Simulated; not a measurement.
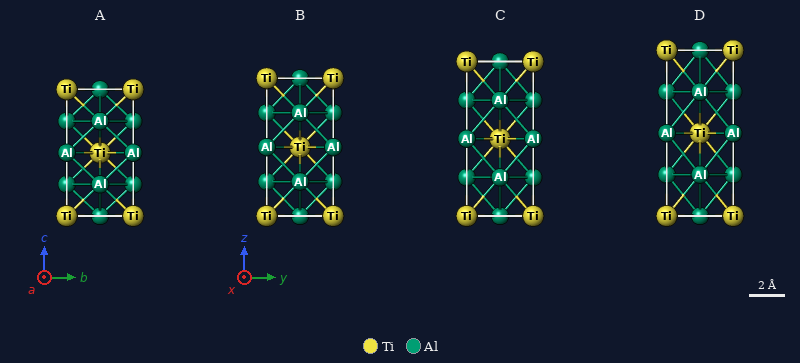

A scan of solid TiAl3 (I4/mmm) along one coordinate. x, y and z are the Cartesian axes of the input. Style: ball-and-stick. Shown: the conventional cell (2 times the calculation's cell), along the a axis. Lengths and directions refer to the drawn axes.

All numbers below come from DFT r2SCAN, scalar-relativistic, plane waves, PAW. (plane-wave cutoff 500 eV; k-point mesh 18 × 18 × 18; occupations gaussian; smearing width 0.15 eV; no spin polarisation). Energies (free energies at the smearing named) are counted from the relaxed crystal.

> Which coordinate changes from frame to frame?

The cell is strained along z alone, with the atoms kept at their fractional coordinates. In the frames the strain is −0.15 (A), −0.075 (B), 0.0375 (C), 0.1125 (D). Their energies are 319 meV/atom, 73 meV/atom, 16 meV/atom, 120 meV/atom.

Timing: 5 of the runs behind this (r2SCAN single point; inputs of 4 atoms) needed 38 to 75 s of wall time each (median 54 s), on one thread of Intel Xeon at 2.7 GHz. The hosts were shared, so the times are rough. The program was a development build.
